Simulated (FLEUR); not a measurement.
**A series of single points on ZnS**

System: ZnS (F-43m, 2 atoms in the cell).
Method: Kohn-Sham DFT of a periodic cell, LDA, all-electron, no spin polarisation (FLEUR MaX-R8.1 (later development tree)).

The 5 runs differ only in the geometry, by an even scaling of the cell at fixed fractional positions. The structure derives from an entry of the Crystallography Open Database.

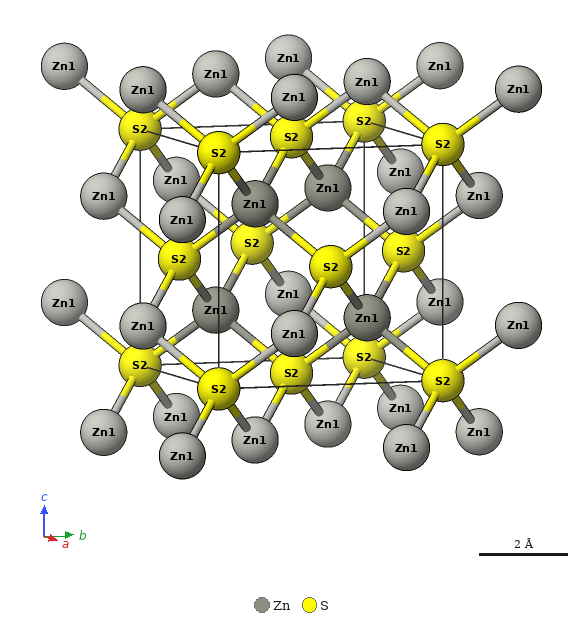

Figure 1. The structure of run 3 (ball-and-stick view of the cell 4 times as large as that of the calculation, set on its symmetry axes, seen slightly off an axis; neighbours outside the cell are drawn fainter; atoms are numbered from 1 in the order of the input).

## Input of run 3
```
<?xml version="1.0" encoding="UTF-8" standalone="no"?>
<fleurInput fleurInputVersion="0.39">
   <comment>
      ZnS                                                                                                 
   </comment>
   <calculationSetup>
      <cutoffs Kmax="5.27" Gmax="16.3" GmaxXC="16.3" numbands="0"/>
      <scfLoop itmax="60" minDistance="0.00001" maxIterBroyd="15" imix="Anderson" alpha="0.05" precondParam="0.0" spinf="2.0" sdNocoIR="T"/>
      <coreElectrons ctail="T" frcor="F" kcrel="0" coretail_lmax="0"/>
      <xcFunctional name="vwn" relativisticCorrections="F"/>
      <magnetism jspins="1"/>
      <soc l_soc="F" theta="0.0" phi="0.0" spav="F"/>
      <expertModes spex="0" secvar="F"/>
      <geometryOptimization l_f="F" forcealpha="1.0" forcemix="BFGS" epsdisp="0.00001" epsforce="0.00001"/>
      <ldaU l_linMix="F" mixParam="0.05" spinf="1.0"/>
   </calculationSetup>
   <cell>
      <bzIntegration valenceElectrons="26.0" mode="hist" fermiSmearingEnergy="0.00183747">
         <kPointListSelection listName="default-1"/>
         <!-- k-points included here -->
         <xi:include xmlns:xi="http://www.w3.org/2001/XInclude" href="kpts.xml"> </xi:include>
      </bzIntegration>
      <!-- symmetry operations included here -->
      <xi:include xmlns:xi="http://www.w3.org/2001/XInclude" href="sym.xml"> </xi:include>
      <bulkLattice scale="1.0000000000">
         <bravaisMatrix>
            <row-1>    0.0000000000000000     5.1060399886691998     5.1060399886691998</row-1>
            <row-2>    5.1060399886691998     0.0000000000000000     5.1060399886691998</row-2>
            <row-3>    5.1060399886691998     5.1060399886691998     0.0000000000000000</row-3>
         </bravaisMatrix>
      </bulkLattice>
   </cell>
   <atomSpecies>
      <species name="Zinc (Zn)" element="Zn" atomicNumber="30">
         <mtSphere radius="2.11" gridPoints="721" logIncrement="0.017"/>
         <atomicCutoffs lmax="9" lnonsphr="9"/>
         <electronConfig flipSpins="F">
            <coreConfig>(1s1/2) (2s1/2) (2p1/2) (2p3/2)</coreConfig>
            <valenceConfig>(3s1/2) (3p1/2) (3p3/2) (4s1/2) (3d3/2) (3d5/2)</valenceConfig>
         </electronConfig>
         <energyParameters s="4" p="4" d="3" f="4"/>
         <lo type="SCLO" l="0" n="3" eDeriv="0"/>
         <lo type="SCLO" l="1" n="3" eDeriv="0"/>
         <lo type="SCLO" l="1" n="3" eDeriv="1"/>
         <lo type="HELO" l="2" n="4" eDeriv="0"/>
         <lo type="HELO" l="2" n="4" eDeriv="1"/>
         <lo type="SCLO" l="3" n="4" eDeriv="2"/>
      </species>
      <species name="Sulfur (S)" element="S" atomicNumber="16">
         <mtSphere radius="1.86" gridPoints="635" logIncrement="0.018"/>
         <atomicCutoffs lmax="8" lnonsphr="8"/>
         <electronConfig flipSpins="F">
            <coreConfig>(1s1/2) (2s1/2) (2p1/2) (2p3/2)</coreConfig>
            <valenceConfig>(3s1/2) (3p1/2) (3p3/2)</valenceConfig>
            <stateOccupation state="(3p1/2)" spinUp="0.666667" spinDown="0.666667"/>
            <stateOccupation state="(3p3/2)" spinUp="1.333333" spinDown="1.333333"/>
         </electronConfig>
         <energyParameters s="3" p="3" d="3" f="4"/>
         <lo type="SCLO" l="0" n="3" eDeriv="2"/>
         <lo type="SCLO" l="1" n="3" eDeriv="2"/>
         <lo type="SCLO" l="2" n="3" eDeriv="2"/>
         <lo type="SCLO" l="3" n="4" eDeriv="2"/>
      </species>
   </atomSpecies>
   <atomGroups>
      <atomGroup species="Zinc (Zn)">
         <relPos label="                   1">-1.000/4.000 -1.000/4.000 -1.000/4.000</relPos>
         <force calculate="T" relaxXYZ="TTT"/>
      </atomGroup>
      <atomGroup species="Sulfur (S)">
         <relPos label="                   2">.0000000000 .0000000000 .0000000000</relPos>
         <force calculate="T" relaxXYZ="TTT"/>
      </atomGroup>
   </atomGroups>
   <output dos="F" band="F" slice="F">
      <checks vchk="F" cdinf="F"/>
      <bandDOS minEnergy="-.5*Htr" maxEnergy="0.5*Htr" sigma="0.015" storeEVData="T"/>
      <vacuumDOS vacdos="F" integ="F" star="F" nstars="0" locx1="0.0" locy1="0.0" locx2="0.0" locy2="0.0" nstm="0" tworkf="0.0"/>
      <unfoldingBand unfoldBand="F" supercellX="1" supercellY="1" supercellZ="1"/>
      <plotting iplot="0" polar="F">
         <plot TwoD="T" vec1="  1.0  0.0  0.0" vec2="  0.0  1.0  0.0" vec3="  0.0  0.0  1.0" zero="  0.0  0.0  0.0" file="plot"/>
      </plotting>
      <chargeDensitySlicing numkpt="0" minEigenval="0.0" maxEigenval="0.0" nnne="0" pallst="F"/>
      <specialOutput eonly="F"/>
      <moessbauerParams electricFieldGradient="T" isomerShift="T" coreHyperfine="T" valenceHyperfine="T"/>
      <magneticCircularDichroism mcd="F" energyLo="-10.0" energyUp="0.0"/>
   </output>
  <!-- We include the file relax.xml here to enable relaxations (see documentation) -->
  <xi:include xmlns:xi="http://www.w3.org/2001/XInclude" href="relax.xml"> <xi:fallback/> </xi:include>
</fleurInput>
```

Command:
```bash
inpgen -f crystal.txt -profile fastHighL; fleur_MPI
```

Run 4 has the same physical settings and fractional positions; its lattice vectors (Å) are:
```
   0.000000    2.737557    2.737557
   2.737557    0.000000    2.737557
   2.737557    2.737557    0.000000
```

## Results, with one run withheld

| run | volume per atom (Å³) | free energy per atom, from the lowest run given (meV) | gap on the mesh (eV) |
| --- | --- | --- | --- |
| 1 | 18.543 | 0.00 | 2.14 |
| 2 | 18.938 | 1.94 | 2.04 |
| 3 | 19.727 | 17.57 | 1.86 |
| 4 | 20.516 | ? | ? |
| 5 | 20.910 | 64.44 | 1.61 |

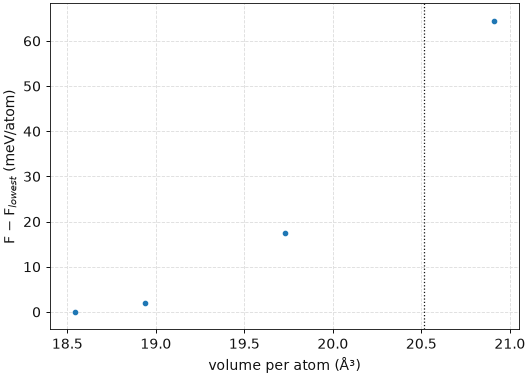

Figure 2. Free energy per atom of the runs given; the dotted line marks run 4.

What should run 4 give?

A quadratic polynomial in V^(−2/3) (the Birch–Murnaghan form), fitted to the 4 runs given, misses them by at most 0.03 meV per atom. With x = V^(−2/3) − 0.13805 Å⁻², it reads F = 11.521 − 4998.6 x + 5.4119e+05 x² (meV per atom). At run 4 it gives 46.11 meV per atom, and the run itself gives 46.16. The fit has its minimum at 18.557 Å³ per atom, where V d²F/dV² gives 84.5 GPa: the bulk modulus at this level, since symmetry fixes the shape and the positions. The gap on the mesh goes, without turning, from 2.14 eV in run 1 to 1.61 eV in run 5; run 4 has 1.69 eV. These are gaps of this functional on this mesh, which can miss the band edges; they aren't the measured gap.

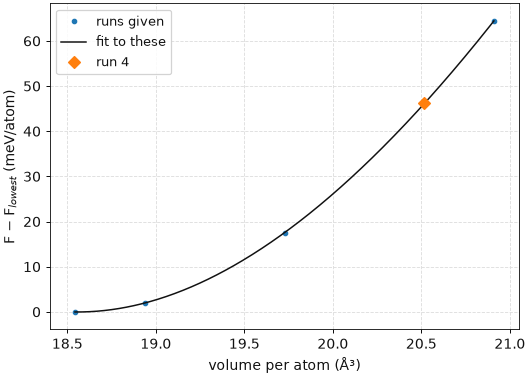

Figure 3. The fit and the withheld run.

## Output (run 4)
```
Welcome to FLEUR        (www.flapw.de)
      MaX-Release 8.1          (www.max-centre.eu)

 ========== k-point set info ==========
 Selected k-point list: default-1
 k-point list type: mesh
 9 x 9 x 9
 Number of k points: 35

 ------------Calculation Setup---------------------------
 Number of MPI-tasks      :            1
 Number of PE/node        :            1
 Number of OMP-threads    :            1
 Most efficient MPI parallelization for:
           1           5           7          35
 Additional eigenvalue parallelization possible
 Number of basis functions:          785
 Approximate size of matrices (H+S) per k-point:         0.018 GB
 --------------------------------------------------------

 Iteration:     1   Distance:       8.58528371 me/bohr^3

 Iteration:     2   Distance:       7.42980716 me/bohr^3

 Iteration:     3   Distance:       4.41810888 me/bohr^3

 Iteration:     4   Distance:       2.30582668 me/bohr^3

 Iteration:     5   Distance:       2.07104449 me/bohr^3

 Iteration:     6   Distance:       0.41021576 me/bohr^3

 Iteration:     7   Distance:       0.36411777 me/bohr^3

 Iteration:     8   Distance:       0.02849498 me/bohr^3

 Iteration:     9   Distance:       0.02496905 me/bohr^3

 Iteration:    10   Distance:       0.00168314 me/bohr^3

 Iteration:    11   Distance:       0.00038738 me/bohr^3

 Iteration:    12   Distance:       0.00009963 me/bohr^3

 Iteration:    13   Distance:       0.00001716 me/bohr^3

 Iteration:    14   Distance:       0.00001599 me/bohr^3

 Iteration:    15   Distance:       0.00000457 me/bohr^3

 ********************************************************************
 Run finished successfully
 Stop message:
   all done
 ********************************************************************
```

Run times: 5 timed runs behind this (LDA equation of state; inputs of 2 atoms) took 2.8 to 3.3 min of wall time each (median 3 min), on one thread of Arm Neoverse V2. The hosts were shared with other jobs, which can slow a run.
